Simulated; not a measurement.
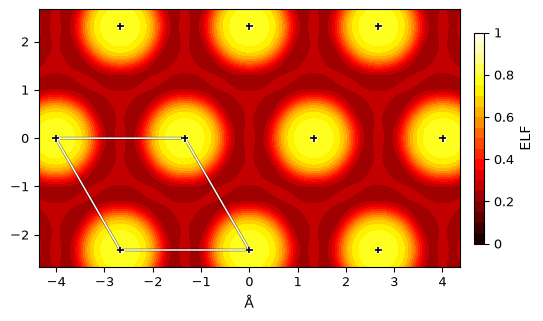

The electron localisation function on a plane through atoms (crosses mark nuclei in the plane).

These are results of an electronic-structure code, Kohn-Sham DFT of a periodic cell, r2SCAN, built-in PAW, not measurements.

Candidates:
A. Rh, a = 2.67 Å, b = 2.67 Å, c = 8.74 Å, α = 90.00°, β = 90.00°, γ = 120.00°. Space group P6₃/mmc; a cell that goes back to a database of computed crystals (as listed there, or changed since), not necessarily the ambient phase; computed pressure about 5 GPa in this cell.
B. Zr₂CN, a = 3.29 Å, b = 3.29 Å, c = 16.12 Å, α = 90.00°, β = 90.00°, γ = 120.00°. Space group R-3m; a cell that goes back to a database of computed crystals (as listed there, or changed since), not necessarily the ambient phase.

Q: Which candidate gave the map?

A: Candidate A: Rh on the (001) plane of the conventional cell, which holds Rh. Rh–Rh (2.67 Å): the ELF is about 0.25 at the midpoint: no localised pair shows between them.

Run times: of two timed runs behind this (r2SCAN single point; inputs of 4 atoms), the shorter took 3.7 s of wall time and the longer 8.6 s, on 2 threads of Intel Xeon Platinum 8259CL (Skylake/Cascade Lake) or Intel Xeon Platinum 8488C (Sapphire Rapids). The hosts were shared with other jobs. The program was a development build.
